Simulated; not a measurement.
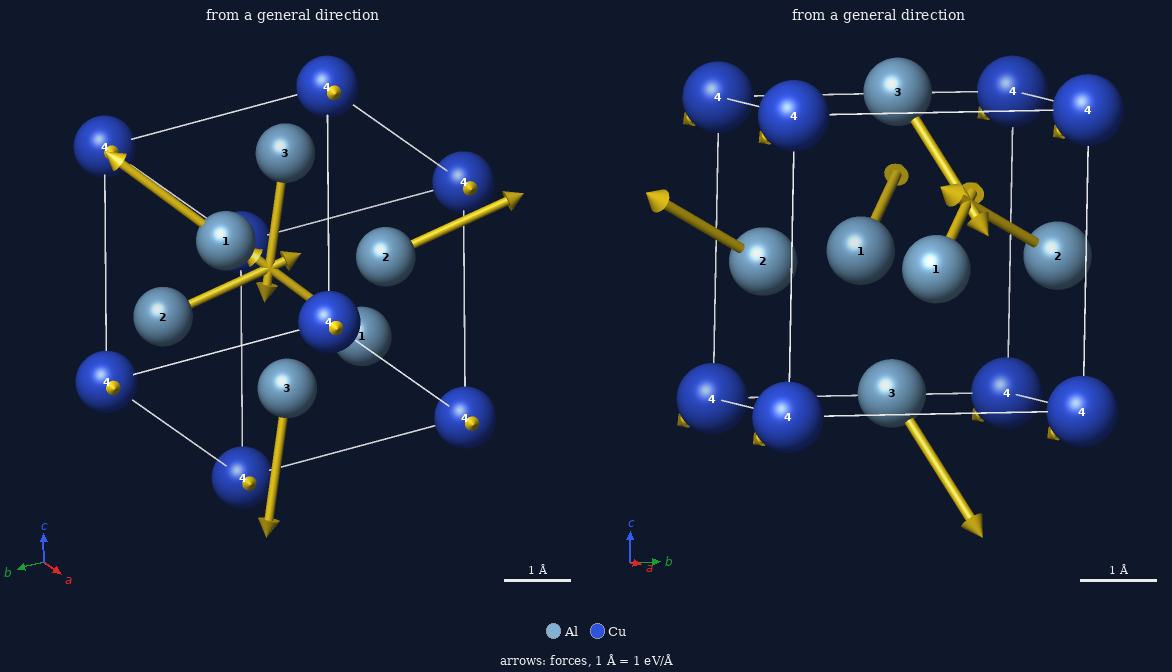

The crystal in a spheres-only representation, seen from two general directions. The simulation cell is drawn as a box. The arrows are the computed forces on the atoms.

System: Al$_{3}$Cu. Setup: unnamed code, DFT PBE, scalar-relativistic, plane waves, PAW; wavefunction cutoff 420 eV, k-mesh 9×9×9, Gaussian smearing of 0.1 eV, no spin polarisation.

Is the structure at rest?

No. The atoms still feel forces of up to about 1.9 eV/Å, far above a usual threshold of 0.01 to 0.03 eV/Å.

Name the atom under the greatest force.

All Al atoms, about 1.9 eV/Å.

The structure comes from a structure listed in the Materials Project. The cell was then strained or its atoms displaced on purpose. The program was used for an electronic-structure calculation on it.

The PBE single point behind this (4 atoms in its input) needed 23 s of wall time on one thread (processor not recorded). The program was a development build.
